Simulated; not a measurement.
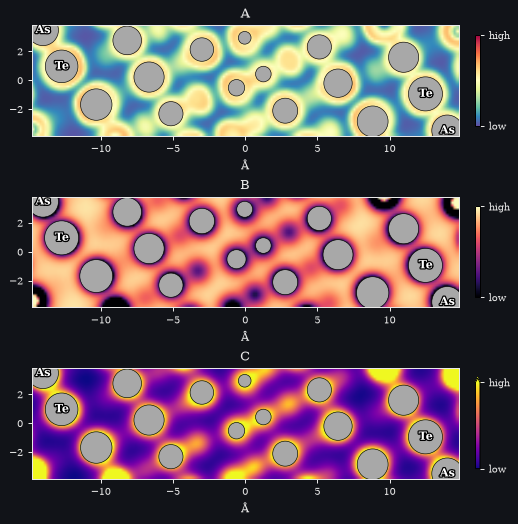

Te$_{3}$As$_{2}$: 3 fields on the (111) plane of the conventional cell, with unlabelled colour scales. Grey discs cover the atomic cores.

Space group R-3m.

The calculation used an electronic-structure code, DFT PBEsol, scalar-relativistic, plane waves, PAW.

```
As Te
1.0
     4.04536    0.00000    0.00000
    -2.02268    3.50338    0.00000
     0.00000    0.00000   28.57118
As Te
6 9
Direct
  0.33333 0.66667 0.26980
  0.00000 0.00000 0.60314
  0.66667 0.33333 0.93647
  0.33333 0.66667 0.06353
  0.00000 0.00000 0.39686
  0.66667 0.33333 0.73020
  0.66667 0.33333 0.11924
  0.33333 0.66667 0.45257
  0.00000 0.00000 0.78591
  0.00000 0.00000 0.00000
  0.66667 0.33333 0.33333
  0.33333 0.66667 0.66667
  0.00000 0.00000 0.21409
  0.66667 0.33333 0.54743
  0.33333 0.66667 0.88076
```

Which field does each panel show? The fields are: electron localisation function, electrostatic potential energy of an electron and valence pseudo-density.

Answer. Panel A: electron localisation function. Panel B: electrostatic potential energy of an electron (low next to the atoms, rising into the space between them). Panel C: valence pseudo-density. From the grid: Te–As (2.83 Å): ρ at the midpoint is about 0.36 e/Å³; the ELF peaks at about 0.65 between the atoms. Te–As (2.96 Å): ρ is about 0.28 e/Å³ halfway; the ELF peaks at about 0.65 between the atoms.

Timing: a run of the PBEsol cell relaxation behind this (5 atoms in its input) needed 78 s (wall time) on one thread of virtual AMD Turin (Zen 5), with a peak memory of 1.1 GiB. Launch command: `dft run input.yaml --threads 1 --pin off --max-ram 2560MiB --backend cpu --events-out ev --progress --plain --runs-dir out`. The host was shared, so the time is rough. The program was a development build.
